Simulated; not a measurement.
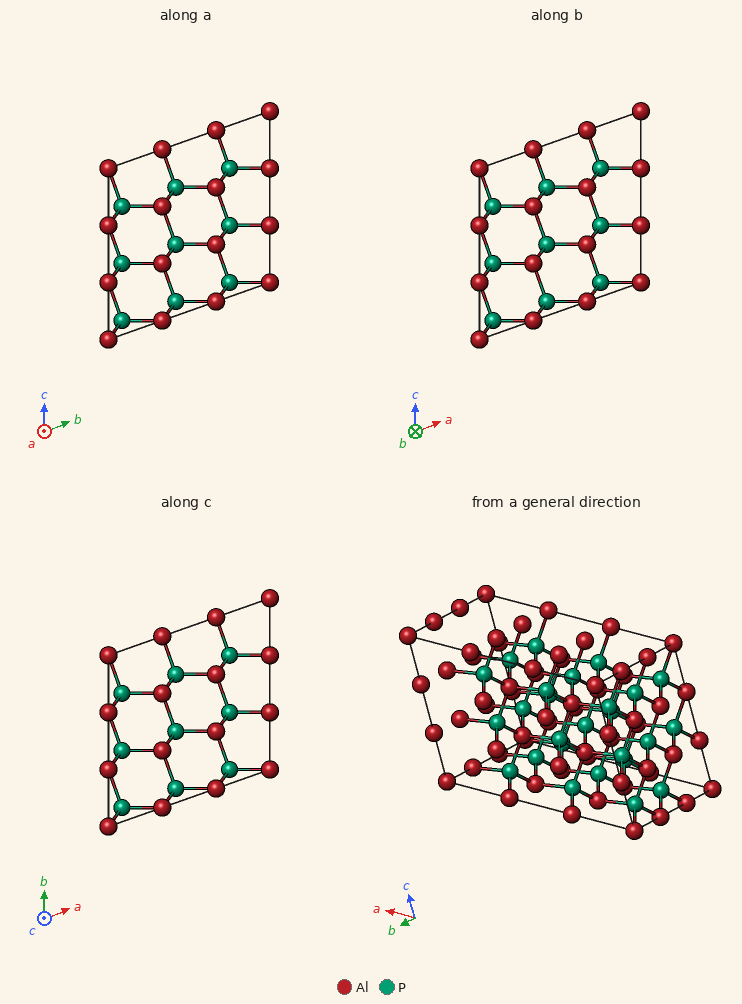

Figure: ball-and-stick view along the a axis, along the b axis, along the c axis and from a general direction. Thin lines show the simulation cell, with boundary atoms drawn in all their periodic places.

Pairs joined by sticks: Al–P up to 2.96 Å (cut-off distances).

The composition is Al$_{27}$P$_{26}$.

Describe the environment of the P atoms.

Four Al in a tetrahedral arrangement.

Describe the connectivity.

The bonds build a three-dimensional framework.

It goes back to a structure as deposited in the Crystallography Open Database, repeated into a supercell with a point defect put in. Earlier steps of the study may have refined or changed the cell and positions. A calculation with the program used it as input.

Cost: a run of the calculation behind this (53 atoms in its input) took 24 s on 4 threads of Intel Xeon Platinum 8559C (Emerald Rapids), with a peak memory of 3.7 GiB. The host was shared, so the time is rough. The program was a development build.
